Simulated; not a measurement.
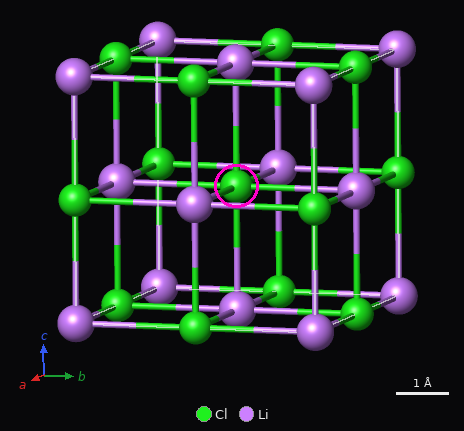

Ball-and-stick representation of a periodic structure, projected slightly off an axis. The outline marks the drawn cell (a repeat of the simulation cell).

Cell dimensions are a = 5.05 Å, b = 4.95 Å, c = 4.86 Å, α = 89.03°, β = 88.72°, γ = 88.66°.

Connected in the drawing: Cl–Li up to 2.99 Å (cut-off distances).

> Which compound is drawn?

LiCl. The cell holds 4 Li, 4 Cl, counting shared atoms by their share.

> Name the atom inside the ring and give its neighbours.

It is a chlorine atom, bonded to six Li in an octahedral arrangement at about 2.4 to 2.5 Å.

> Describe the bonded network.

The bonds build a three-dimensional framework.

> What is the undistorted parent?

Strictly the space group is P-1 (No. 2, within 0.01 Å). It is a distorted form of a face-centred cubic structure, space group Fm-3m (No. 225) within 0.45 Å: rock salt (NaCl type).

The initial geometry was a structure listed in the Materials Project. Earlier steps of the study may have refined or changed the cell and positions. It was run through an electronic-structure code as a DFT input.

At this level of theory the cell isn't at rest (compressed, at 5 GPa), so its distances can differ from those at equilibrium, the more so the softer the solid.

Time and hardware: the PBE+U single point behind this (2 atoms in its input) needed 11 s of wall time on one thread (processor not recorded). Command: `dft run input.yaml --threads 1 --pin off --max-ram 1331MiB --backend cpu --events-out ev --progress --plain --runs-dir out`. The program was a development build.
